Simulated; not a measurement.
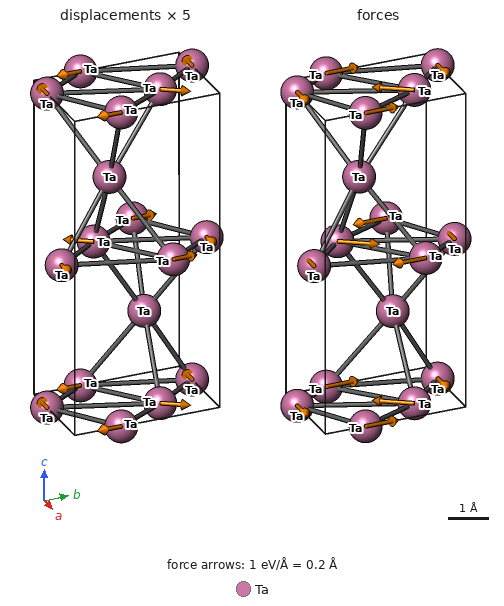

Left: solid Ta (set up in P6_322) in its unrelaxed database cell, with orange arrows for the displacements applied to it (without the part that the change of the cell carries along). Right: the displaced structure with the computed forces. Besides, the cell is strained by −0.2 % along c and −3.2 % across it (volume −6.5 %). Style: ball-and-stick. Shown: the cell of the calculation, slightly off an axis.

Computed with an electronic-structure code, DFT PBE, scalar-relativistic, plane waves, PAW. Settings: plane-wave cutoff 420 eV; k-point mesh 12 × 12 × 6; occupations gaussian; smearing width 0.1 eV; no spin polarisation.

How do the forces relate to the distortion?

Answer. Atoms are displaced by 0.17 Å relative to the cell. No relaxation follows. It costs 450 meV per atom. Pressure: 6.7 GPa before, 21.8 GPa after. The principal stresses (compression positive) are 5.3 GPa along c and 30.1 GPa across it. The largest forces, 5.8 eV/Å, act on 6 Ta atoms of the calculation's cell. The forces point straight back along the displacements (cosine −1.00). Near-neighbour distances before and after: Ta–Ta 2.769 → 2.390 Å, Ta–Ta 2.933 → 3.002 Å, Ta–Ta 2.659 → 2.682 Å. The space group stays P6_322 (No. 182).

Cost: of two timed runs behind this (PBE single point; inputs of 8 atoms), the shorter needed 93 s of wall time and the longer 2.2 min, on one thread of Intel Xeon at 2.7 GHz. Launch command: `dft run input.yaml --threads 1 --pin off --max-ram 2560MiB --backend cpu --events-out ev --progress --plain --runs-dir out`. The hosts were shared, and the program was a development build.
